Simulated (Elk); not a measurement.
## In: 7 runs along one coordinate

System: In (I4/mmm, 1 atom in the cell).
Method: Kohn-Sham DFT of a periodic cell, PBEsol, APW+lo converged, no spin polarisation (Elk 11.2.3 (patched build)).

The 7 runs differ only in the geometry, by an even scaling of the cell at fixed fractional positions. The structure derives from an entry of the Crystallography Open Database.

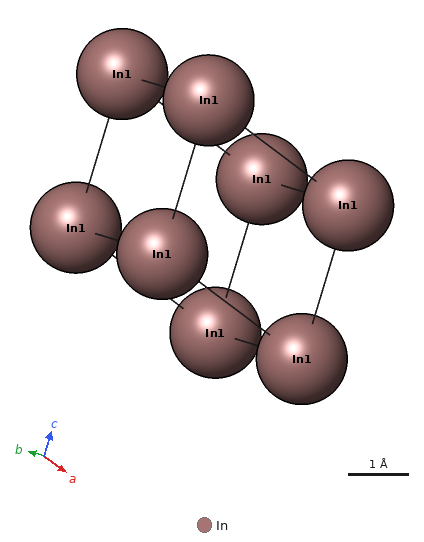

Figure 1. The structure of run 4 (spheres-only view of the cell of the calculation, seen slightly off an axis; atoms are numbered from 1 in the order of the input). An atom can appear more than once, as a periodic image.

### Input of run 4
```
tasks
  0

xctype
  22

rgkmax
  10.0

gmaxvr
  20.0

lmaxapw
  10

lmaxo
  10

nrmtscf
  1.5

nxlo
  2

lorbcnd
  .true.

nempty
  8

epspot
  1e-06

epsengy
  1e-05

maxscl
  120

stype
  3

swidth
  0.001837466

tforce
  .true.

sppath
  './'

avec
  -3.07169312380 3.07169312380 4.67461551449
  3.07169312380 -3.07169312380 4.67461551449
  3.07169312380 3.07169312380 -4.67461551449

atoms
  1
  'In.in'
  1
  0.0000000000 0.0000000000 0.0000000000   0.000 0.000 0.000

ngridk
  11 11 11
```

Command:
```bash
OMP_NUM_THREADS=2 elk
```

Lattice vectors (Å) and fractional positions of run 4:
```
  -1.625470    1.625470    2.473700
   1.625470   -1.625470    2.473700
   1.625470    1.625470   -2.473700
In  0.000000  0.000000  0.000000
```

Run 2 differs from it as follows:
```diff
-  -3.07169312380 3.07169312380 4.67461551449
-  3.07169312380 -3.07169312380 4.67461551449
-  3.07169312380 3.07169312380 -4.67461551449
+  -3.03017866825 3.03017866825 4.61143728986
+  3.03017866825 -3.03017866825 4.61143728986
+  3.03017866825 3.03017866825 -4.61143728986
```

### Results, with one run withheld

```tsv
run	volume per atom (Å³)	free energy per atom, from the lowest run given (meV)
1	24.575	5.80
2	25.098	?
3	25.621	0.00
4	26.144	1.67
5	26.666	5.91
6	27.189	12.43
7	27.712	21.00
```

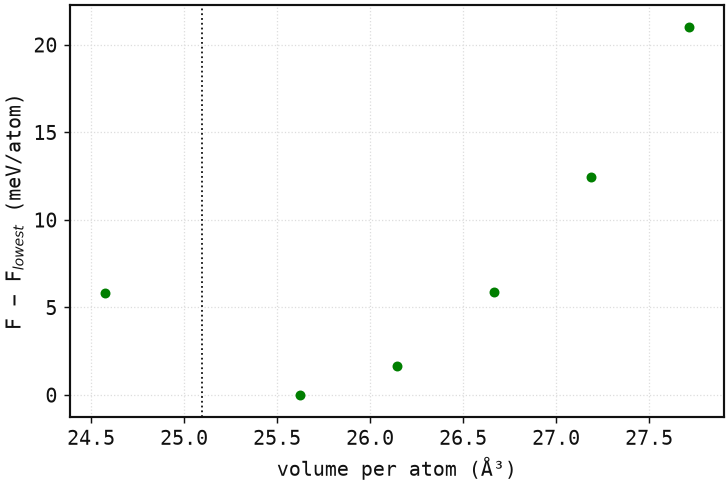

Figure 2. Free energy per atom of the runs given; the dotted line marks run 2.

Estimate the energy of run 2 from the others.

A cubic polynomial in V^(−2/3) (the Birch–Murnaghan form), fitted to the 6 runs given, misses them by at most 0.01 meV per atom. With x = V^(−2/3) − 0.11312 Å⁻², it reads F = 2.5639 − 2457.5 x + 5.819e+05 x² + 2.3844e+06 x³ (meV per atom). At run 2 it gives 1.26 meV per atom, and the run itself gives 1.23. The fit has its minimum at 25.574 Å³ per atom, where V d²F/dV² gives 44.1 GPa. Cell shape and fractional positions are held, so this is the stiffness under even scaling; the relaxed bulk modulus wasn't computed.

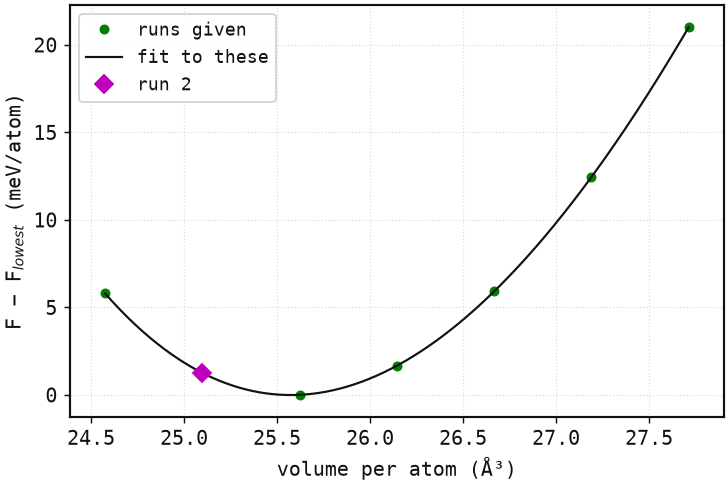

Figure 3. The fit and the withheld run.

### End of the output (run 2)
```
[...]
 exchange                    :     -154.35372329873
 correlation                 :     -2.9814579317987
 electron entropic           :    -0.13123286516367E-03
 total energy                :     -5880.5989746242



Charges :
 core                        :    30.00000000
 valence                     :    19.00000000
 interstitial                :    1.668325094
 muffin-tins (core leakage)
  species : 1 (In)
   atom 1                    :    47.33167491     (  0.1287669805E-03)
 total in muffin-tins        :    47.33167491
 total calculated charge     :    48.99987265
 total charge                :    49.00000000
 error                       :   0.1273507580E-03

┌──────────────────────────────┐
│ Self-consistent loop stopped │
└──────────────────────────────┘

Warning : core states of species 1 leak from the muffin-tin :   0.1287669805E-03

Wrote STATE.OUT

Warning : forces can be off the total's slope at a low rgkmax or by a GGA

Forces :
 species :    1 (In)
  atom :    1
   Hellmann-Feynman          :     0.00000000    0.00000000    0.00000000
   IBS                       :     0.00000000    0.00000000    0.00000000
   total force               :     0.00000000    0.00000000    0.00000000
   total magnitude           :     0.00000000
```

Warnings of the run: core states of species 1 leak from the muffin-tin; forces can be off the total's slope: 2 to 8 per cent in diamond at rgkmax 7 and under, 4e-4 Ha/bohr in iron by PBE: check them with a larger rgkmax.

Timing: 7 timed runs behind this (PBEsol equation of state) took 44 to 47 s of wall time each (median 45 s), on 2 threads of Arm Neoverse V2. The hosts were shared with other jobs.
